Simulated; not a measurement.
# Run report: HfO$_{2}$, geometry relaxation

System: HfO$_{2}$ (6 atoms in the cell).
Method: DFT PBE, scalar-relativistic, plane waves, PAW, no spin polarisation.

The structure derives from a Materials Project entry. It belongs to a series of runs on one base structure; here: the database's cell, atoms relaxed. Figures and captions count atoms from 1; the log counts them from 0 in places.

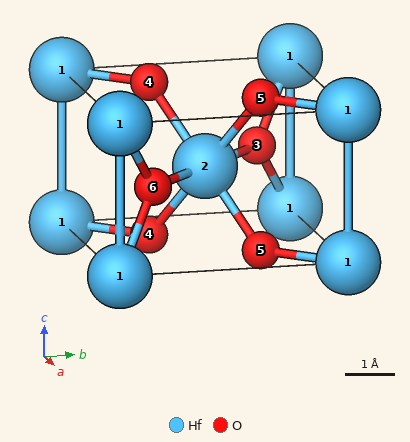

*The structure as given in the input (ball-and-stick view of the cell of the calculation, seen slightly off an axis; atoms are numbered from 1 in the order of the input).*

Near neighbours in the crystal (not all of them lie inside the picture): Hf has 2 Hf at 3.21 Å and 6 O at 2.08 Å; O has 3 Hf at 2.08 Å.

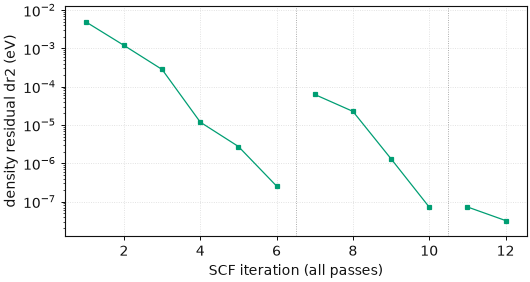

*Convergence of the self-consistent field: density residual dr2 against the SCF iteration. The dotted lines part the SCF passes of the relaxation: geometry steps, rejected trials and re-solves on a re-selected basis.*

The passes take 6, 4 and 2 iterations.

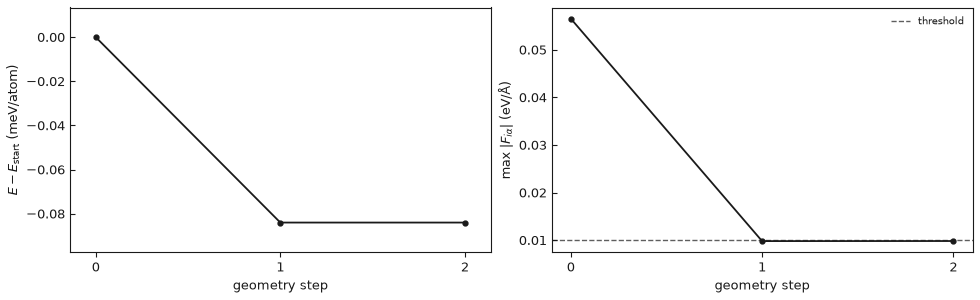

*Progress of the relaxation, step by step (the first geometry is step 0 here and step 1 in the log).*

The atoms keep their places (all moves are under 0.005 Å). The cell doesn't change. The space group stays P4_2/mnm (No. 136). The energy falls by 0.1 meV per atom in 2 geometry steps. Largest force component: 0.057 eV/Å at the start, 0.0098 eV/Å at the end. (Atoms are counted from 1 in the order of the input.)

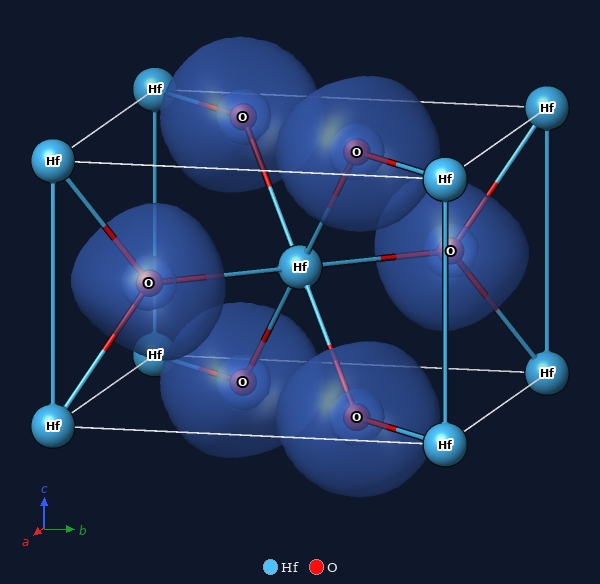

*Isosurface of the ELF at 0.65 (blue), seen slightly off an axis. Only the valence region is drawn (cores and ρ < 0.01 e/Å³ removed). Sticks mark near contacts. The outline is the cell set on symmetry axes.*

Along the contacts the grid gives the following. Hf–O (2.07 Å): the ELF peaks at about 0.85 in the valence shell of O, 0.6 Å from its nucleus, and drops to about 0.20 between the two atoms. Hf–Hf (3.21 Å): the ELF is about 0.10 at the midpoint. The fields are those of the smooth PAW valence density.

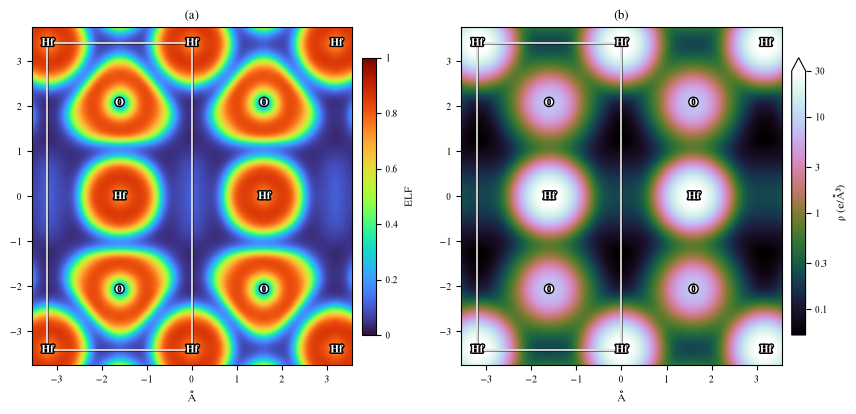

*(a) electron localisation function; (b) valence charge density (pseudo) on the (110) plane of the conventional cell.*

The plane passes through Hf and O nuclei. Hf–O (2.08 Å): ρ is about 0.77 e/Å³ halfway; the ELF peaks at about 0.80 in the valence shell of O, 0.6 Å from its nucleus, and drops to about 0.20 between the two atoms. Hf–Hf (3.21 Å): the density is about 0.22 e/Å³ at the midpoint; the ELF is about 0.10 at the midpoint. Away from the nuclei the density in this plane falls to 0.05 e/Å³ at its lowest. The strong features right at Hf lie inside the PAW spheres (semicore, d or f shells) and say nothing about bonding.

The input that produced these results follows, with the program's output.

Input file:
```yaml
crystal:
  lattice:
    - [4.81353299, 0.0, 0.0]
    - [0.0, 4.81353299, 0.0]
    - [0.0, 0.0, 3.20541541]
  atoms:
    - { symbol: Hf, position: [0.0, 0.0, 0.0] }
    - { symbol: Hf, position: [0.5, 0.5, 0.5] }
    - { symbol: O, position: [0.19495512, 0.80504488, 0.5] }
    - { symbol: O, position: [0.30504488, 0.30504488, 0.0] }
    - { symbol: O, position: [0.69495512, 0.69495512, 0.0] }
    - { symbol: O, position: [0.80504488, 0.19495512, 0.5] }
basis:
  ecutwfc: 420
kpoints:
  mp_grid: { grid: [6, 6, 8] }
hamiltonian:
  xc: pbe
scf:
  occupations: { method: gaussian, width: 0.02 }
output:
  forces: true
  stress: true
  eigenvalues: true
  write_density: true
  write_potential: true
  elf: true
  volumetric_format: npy
relax:
  adjacent_minimum: "off"
  f_tol: 0.01
  max_steps: 40
```

Launch command:
```bash
dft run input.yaml --threads 1 --pin off --max-ram 2560MiB --backend cpu --events-out ev --progress --plain --runs-dir out
```

What the program printed:
```
Warning: output.stress: scf.convergence.dr2_threshold = 1e-7 eV (the SCF's general default) is looser than the 6e-10 eV advised for a printed stress (1e-10 eV for each atom of the cell: 6). What an SCF threshold leaves in a stress goes as its square root, and in the free energy as the threshold itself, and one threshold admits the most on a small cell: of the crystals measured, under no hybrid functional and no lock of the moments, on runs that ended without the residual-converged pass, on stresses that held no estimate of that error, the worst erred by over 100 MPa in a component at 1e-7 eV an atom and by under 5 at 1e-10. Every solve of this run answers to scf.convergence.dr2_threshold, and the tensor of one is reported: a single SCF on the reported geometry and on this run's grids (its basis.xc_grid and basis.ecutrho_ratio typed), with scf.convergence.dr2_threshold at 6e-10 eV or tighter, prints it and tightens no other solve. Else set scf.convergence.dr2_threshold to 6e-10 eV or tighter. The threshold is an SCF's pass mark: one that does not reach it within its budget of iterations ends unconverged, or closes short of it on a stop that the run arms, and scf.convergence.dr2_threshold's page says what that costs each kind of run
Engine: dft, x86_64-unknown-linux-gnu
Pseudopotentials: kind: paw
Pseudopotential: Hf, paw, valence charge 26, recommended cutoff 420 eV (normal), Hf.paw
Pseudopotential: O, paw, valence charge 6, recommended cutoff 420 eV (normal), O.paw
Functional definition: PBE
  parameter kappa = 0.804
  parameter beta = 0.06672455060314922
  exchange = pbe_x(kappa = kappa, mu = beta*pi^2/3)
  correlation = pbe_c(beta = beta)
Crystal: 6 atoms, lattice volume = 74.270 Å³
Basis set: ecut = 420 eV, 1439 PW (Γ), exchange–correlation on 72×72×48 points (8 copies of the dense FFT grid, shifted against one another)
Bands: 46, of which v1, the nominal top of the filled ones, is band 38 counted from 1 (37 counted from 0)
Symmetry: 16 space group operations
Space group: P42/mnm (ITA 136), of the structure as read, at distance tolerance 4.2e-5 Å
k-points: 50 of 288
Non-local potential: Hf, projectors of the file, l = 0: 3, l = 1: 2, l = 2: 2, l = 3: 3
Non-local potential: O, projectors of the file, l = 0: 2, l = 1: 2, l = 2: 1
PAW form: soft (Blöchl's): semilocal exchange-correlation on the pseudo side does not see the compensation charge
PAW one-centre angular grid: Hf, 590 points (default); XC on 64 Gauss nodes
PAW one-centre angular grid: O, 110 points (default); XC on 64 Gauss nodes
Initial density: superposition of atomic densities (neutral atoms: chi_scale 0, normalization atom), corrected by the library's trained network
Initial wavefunctions: pseudopotential atomic-orbital guess
Functional: x = pbe(κ = 0.804, μ = 0.2195149727645171), c = pbe(β = 0.06672455060314922)
SCF iter   1: F=—  HF=-33723.133239 eV  |F-HF|=—  |Δ(HF+E_count)|=         —  Δρ=2.86e-3  dr2=4.94e-3  ethr=1.77e-3  ⟨swp⟩=5.8  Hψ=7356  notcnv=0
preconditioner: auto → Resta (q_TF=auto, 2.739 Å⁻¹)  ε∞=5.1  [insulator: Δε(μ)=4.065 eV  Ē_g=18.016 eV  σ=0.020 eV  W_gap=1.00  n_scr=30 (ndim 8)  ℏωp=36.6 eV  f_vac=0.089  D(μ)=0.00/eV (n_scr^D=0)  ε∞_Penn≈5.1]
SCF iter   2: F=—  HF=-33723.133464 eV  |F-HF|=—  |Δ(HF+E_count)|=   2.25e-4  Δρ=1.48e-3  dr2=1.20e-3  ethr=6.50e-6  ⟨swp⟩=2.0  Hψ=4504  notcnv=0  defer=85
SCF iter   3: F=—  HF=-33723.133524 eV  |F-HF|=—  |Δ(HF+E_count)|=   6.07e-5  Δρ=6.00e-4  dr2=2.82e-4  ethr=1.58e-6  ⟨swp⟩=2.0  Hψ=2846  notcnv=0  defer=85
SCF iter   4: F=—  HF=-33723.133541 eV  |F-HF|=—  |Δ(HF+E_count)|=   1.65e-5  Δρ=1.48e-4  dr2=1.19e-5  ethr=3.71e-7  ⟨swp⟩=2.0  Hψ=3840  notcnv=0  defer=85
SCF iter   5: F=—  HF=-33723.133544 eV  |F-HF|=—  |Δ(HF+E_count)|=   3.40e-6  Δρ=7.20e-5  dr2=2.75e-6  ethr=1.56e-8  ⟨swp⟩=2.0  Hψ=3933  notcnv=0  defer=85
SCF iter   6: F=-33723.133545 eV  HF=-33723.133545 eV  |F-HF|=1.85e-7  |Δ(HF+E_count)|=   2.81e-7  Δρ=2.10e-5  dr2=2.55e-7  ethr=3.29e-9  ⟨swp⟩=13.1  Hψ=20156  notcnv=0
SCF 1 converged in 6 iterations: F = -33723.133545 eV  dr2 = 2.55e-7
  greatest PAW one-centre occupation: 0.999 electrons in one spin orbital (limit 2), on the Hf atom at site 1 (counted from 0), in its partial waves of l = 0
relax step   1: F+E_penalty+E_count = -33723.13354486 eV  Δ(F+E_penalty+E_count) = +0.000e0 eV  max|allowed force component| = 5.654e-2 eV/Å  Δτ_max = 0.0000 Å  (6 SCF iters, dr2 threshold 2.50e-6 eV, accepted)
Initial density: handed on by an earlier stage of this run
Initial wavefunctions: those handed on with the density
iter 1 solved again at ethr=8.24e-8 eV; its pass at ethr=3.10e-3 eV (dr2=6.27e-5 eV) is discarded
SCF iter   1: F=—  HF=-33723.134135 eV  |F-HF|=—  |Δ(HF+E_count)|=         —  Δρ=3.03e-4  dr2=6.27e-5  ethr=8.24e-8  ⟨swp⟩=2.0  Hψ=6213  notcnv=0  defer=88
preconditioner: auto → Resta (q_TF=auto, 2.739 Å⁻¹)  ε∞=5.1  [insulator: Δε(μ)=4.020 eV  Ē_g=18.013 eV  σ=0.020 eV  W_gap=1.00  n_scr=30 (ndim 8)  ℏωp=36.6 eV  f_vac=0.091  D(μ)=0.00/eV (n_scr^D=0)  ε∞_Penn≈5.1]
SCF iter   2: F=—  HF=-33723.134055 eV  |F-HF|=—  |Δ(HF+E_count)|=   8.02e-5  Δρ=1.77e-4  dr2=2.27e-5  ethr=8.24e-8  ⟨swp⟩=1.0  Hψ=2212  notcnv=0  defer=88
SCF iter   3: F=—  HF=-33723.134049 eV  |F-HF|=—  |Δ(HF+E_count)|=   6.02e-6  Δρ=4.89e-5  dr2=1.31e-6  ethr=2.98e-8  ⟨swp⟩=2.7  Hψ=3822  notcnv=0  defer=88
SCF iter   4: F=-33723.134049 eV  HF=-33723.134049 eV  |F-HF|=2.42e-8  |Δ(HF+E_count)|=   2.85e-7  Δρ=1.33e-5  dr2=7.19e-8  ethr=2.63e-10  ⟨swp⟩=12.6  Hψ=16655  notcnv=0
SCF 2 converged in 4 iterations: F = -33723.134049 eV  dr2 = 7.19e-8
relax step   2: F+E_penalty+E_count = -33723.13404883 eV  Δ(F+E_penalty+E_count) = -5.040e-4 eV  max|allowed force component| = 9.818e-3 eV/Å  Δτ_max = 0.0027 Å  (4 SCF iters, dr2 threshold 2.00e-7 eV, accepted)
iter 1 solved again at ethr=9.57e-11 eV; its pass at ethr=3.10e-3 eV (dr2=7.28e-8 eV) is discarded
SCF iter   1: F=—  HF=-33723.134117 eV  |F-HF|=—  |Δ(HF+E_count)|=         —  Δρ=1.34e-5  dr2=7.27e-8  ethr=9.57e-11  ⟨swp⟩=1.0  Hψ=5800  notcnv=0
preconditioner: auto → Resta (q_TF=auto, 2.739 Å⁻¹)  ε∞=5.1  [insulator: Δε(μ)=4.019 eV  Ē_g=18.013 eV  σ=0.020 eV  W_gap=1.00  n_scr=30 (ndim 8)  ℏωp=36.6 eV  f_vac=0.091  D(μ)=0.00/eV (n_scr^D=0)  ε∞_Penn≈5.1]
SCF iter   2: F=-33723.134049 eV  HF=-33723.134049 eV  |F-HF|=1.27e-8  |Δ(HF+E_count)|=   6.78e-5  Δρ=7.91e-6  dr2=3.21e-8  ethr=9.56e-11  ⟨swp⟩=7.2  Hψ=13875  notcnv=0
SCF 3 converged in 2 iterations: F = -33723.134049 eV  dr2 = 3.21e-8
relax step   3: F+E_penalty+E_count = -33723.13404884 eV  Δ(F+E_penalty+E_count) = -9.328e-9 eV  max|allowed force component| = 9.833e-3 eV/Å  Δτ_max = 0.0000 Å  (2 SCF iters, accepted)
SCF converged after 2 iterations
Free energy (F): -33723.134049 eV
Harris-Foulkes:  -33723.134049 eV  (|F-HF|=1.27e-8)
Internal energy: -33723.134049 eV  (E = F + TS)
E sigma→0 (E₀):  -33723.134049 eV
Fermi energy:    14.678339 eV
--- Per-component energies (eV) ---
  E_band       = -102.152084
  E_kinetic    = 1545.917822
  E_local      = -12940.029791  (includes V_loc(G=0)·N_el)
  E_nonlocal   = -2292.821431
  E_hartree    = 5895.382053
  E_xc         = -895.689902
  E_vxc        = -909.532969  (∫ρ·V_xc dr)
  E_paw        = -14488.619506  (= ΣΔE_a)
  E_vpaw       = 2703.535469  (= ΣTr[D̂ρ^β])
  E_aug_tail   = 0.010056  (compensation charges beyond the density's cutoff)
  E_ewald      = -10547.283350
  E_smearing   = -0.000000  (= −TS)
  E_closure    = 0.000000  (closes the sum)
  Σ components = -33723.134049   (vs F -33723.134049, Δ=0.00e0)
--- Forces (eV/Å), atoms counted from 1 ---
  atom   1  Hf     0.00000000    -0.00000000     0.00000000
  atom   2  Hf     0.00000000     0.00000000     0.00000000
  atom   3  O      0.00983292    -0.00983292     0.00000000
  atom   4  O     -0.00983292    -0.00983292     0.00000000
  atom   5  O      0.00983292     0.00983292     0.00000000
  atom   6  O     -0.00983292     0.00983292     0.00000000
  max |Σ_I F_I| component: 1.04e-17 eV/Å
--- Stress (GPa, compression-positive) ---
        8.159050       0.000000       0.000000
        0.000000       8.159050       0.000000
        0.000000       0.000000       9.083813
  P = ⅓ Tr σ = 8.4673 GPa (84.673 kbar)
--- Band table (eV; the first three rows and the last of 50) ---
  k-point 0: bands = ["-47.6256", "-47.6153", "-16.6287", "-16.6287", "-16.3249", "-16.3249", "-16.2034", "-16.1401", "-5.0104", "-4.2248", "-3.0947", "-3.0947", "2.5028", "2.5028", "2.5112", "2.5468", "2.5470", "2.5470", "2.5536", "2.5536", "2.5766", "2.5837", "2.6017", "2.6053", "2.6934", "2.6934", "7.1516", "7.6350", "8.3110", "9.1293", "9.1293", "10.8782", "10.8782", "11.1052", "12.0278", "12.2818", "12.2818", "12.6689", "16.6877", "16.8673", "17.9778", "18.3478", "18.3478", "19.0454", "20.6666", "21.1607"]
  k-point 1: bands = ["-47.6221", "-47.6126", "-16.6018", "-16.6018", "-16.3229", "-16.3229", "-16.2997", "-16.2437", "-4.8242", "-4.0905", "-3.2022", "-3.2022", "2.5077", "2.5077", "2.5167", "2.5470", "2.5494", "2.5494", "2.5542", "2.5542", "2.5738", "2.5796", "2.5953", "2.5994", "2.6788", "2.6788", "7.4121", "7.8310", "8.4741", "9.1134", "9.1134", "10.6561", "11.0612", "11.0612", "11.4791", "12.0866", "12.0866", "12.5644", "17.0091", "17.3484", "17.8656", "18.2961", "18.2961", "19.4236", "20.4469", "21.4505"]
  k-point 2: bands = ["-47.6134", "-47.6061", "-16.5322", "-16.5322", "-16.5228", "-16.4840", "-16.3218", "-16.3218", "-4.3656", "-3.7884", "-3.4573", "-3.4573", "2.5209", "2.5209", "2.5359", "2.5434", "2.5521", "2.5521", "2.5587", "2.5587", "2.5669", "2.5700", "2.5732", "2.6032", "2.6455", "2.6455", "8.0936", "8.3001", "8.9480", "9.1725", "9.1725", "9.7448", "10.4484", "11.3509", "11.3509", "11.6285", "11.6285", "12.1897", "17.6452", "17.7208", "18.2259", "18.3830", "18.3830", "19.8639", "20.4372", "22.1368"]
  k-point 49: bands = ["-47.5990", "-47.5990", "-16.8093", "-16.8093", "-16.3962", "-16.3962", "-16.3638", "-16.3638", "-3.8657", "-3.8657", "-3.4703", "-3.4703", "2.5408", "2.5408", "2.5527", "2.5527", "2.5541", "2.5541", "2.5586", "2.5586", "2.5597", "2.5597", "2.5975", "2.5975", "2.6079", "2.6079", "8.5934", "8.5934", "8.6618", "8.6618", "9.5946", "9.5946", "10.6874", "10.6874", "11.5952", "11.5952", "12.2068", "12.2068", "17.8857", "17.8857", "18.6004", "18.6004", "19.2049", "19.2049", "22.0944", "22.0944"]
--- Relaxed structure (3 steps of the walk, 3 accepted, 0 SCFs on fresh bases) ---
  F+E_penalty+E_count = -33723.13404884 eV   max|allowed force component| = 9.833e-3 eV/Å
  atoms:
    - { symbol: Hf, position: [4.5048083174579185e-20, 1.501602772485975e-20, 0.0] }
    - { symbol: Hf, position: [0.5, 0.5, 0.5] }
    - { symbol: O, position: [0.19534930810370799, 0.8046506918962919, 0.5] }
    - { symbol: O, position: [0.304650691896292, 0.304650691896292, 0.0] }
    - { symbol: O, position: [0.695349308103708, 0.695349308103708, 0.0] }
    - { symbol: O, position: [0.8046506918962919, 0.19534930810370799, 0.5] }
```

Trajectory as extended XYZ (Å, eV, eV/Å), 3 frames, from step=1 to step=3:
```
6
Lattice="4.8135 0.0000 0.0000 0.0000 4.8135 0.0000 0.0000 0.0000 3.2054" Properties=species:S:1:pos:R:3:forces:R:3 step=1 energy=-33723.13354
Hf    0.0000    0.0000    0.0000    0.0000   0.0000   0.0000
Hf    2.4068    2.4068    1.6027    0.0000   0.0000   0.0000
O     0.9384    3.8751    1.6027    0.0565  -0.0565   0.0000
O     1.4683    1.4683    0.0000   -0.0565  -0.0565   0.0000
O     3.3452    3.3452    0.0000    0.0565   0.0565   0.0000
O     3.8751    0.9384    1.6027   -0.0565   0.0565   0.0000
6
Lattice="4.8135 0.0000 0.0000 0.0000 4.8135 0.0000 0.0000 0.0000 3.2054" Properties=species:S:1:pos:R:3:forces:R:3 step=2 energy=-33723.13405
Hf    0.0000    0.0000    0.0000    0.0000   0.0000   0.0000
Hf    2.4068    2.4068    1.6027    0.0000   0.0000   0.0000
O     0.9403    3.8732    1.6027    0.0098  -0.0098   0.0000
O     1.4664    1.4664    0.0000   -0.0098  -0.0098   0.0000
O     3.3471    3.3471    0.0000    0.0098   0.0098   0.0000
O     3.8732    0.9403    1.6027   -0.0098   0.0098   0.0000
6
Lattice="4.8135 0.0000 0.0000 0.0000 4.8135 0.0000 0.0000 0.0000 3.2054" Properties=species:S:1:pos:R:3:forces:R:3 step=3 energy=-33723.13405
Hf    0.0000    0.0000    0.0000    0.0000   0.0000   0.0000
Hf    2.4068    2.4068    1.6027    0.0000   0.0000   0.0000
O     0.9403    3.8732    1.6027    0.0098  -0.0098   0.0000
O     1.4664    1.4664    0.0000   -0.0098  -0.0098   0.0000
O     3.3471    3.3471    0.0000    0.0098   0.0098   0.0000
O     3.8732    0.9403    1.6027   -0.0098   0.0098   0.0000
```

Results in brief:

| quantity | value |
| --- | --- |
| outcome | converged |
| space group (tolerance 0.01 Å) | P4₂/mnm (136) |
| electrons treated | 76 |
| free energy | −33723.1340 eV |
| Fermi energy | 14.678 eV |
| gap on the k-point mesh | 4.02 eV |
| pressure | 8.47 GPa |
| final volume | 74.27 Å³ |
| largest force (length of the vector) at the end | 0.014 eV/Å |
| final cell | a = 4.814 Å, b = 4.814 Å, c = 3.205 Å, α = 90.00°, β = 90.00°, γ = 90.00° |
| hardware | 1 thread of Intel Xeon @ 2.90GHz (Ice Lake), 176 GiB of memory available, shared host |
| wall time | 20 s |
| peak memory | 0.5 GiB |

Notes:

The program warns: the SCF threshold is looser than advised for the printed stress. Spin–orbit coupling is left out, which matters for Hf. The cell is under a pressure of 8.5 GPa at this level, so it is not at its volume of zero pressure.
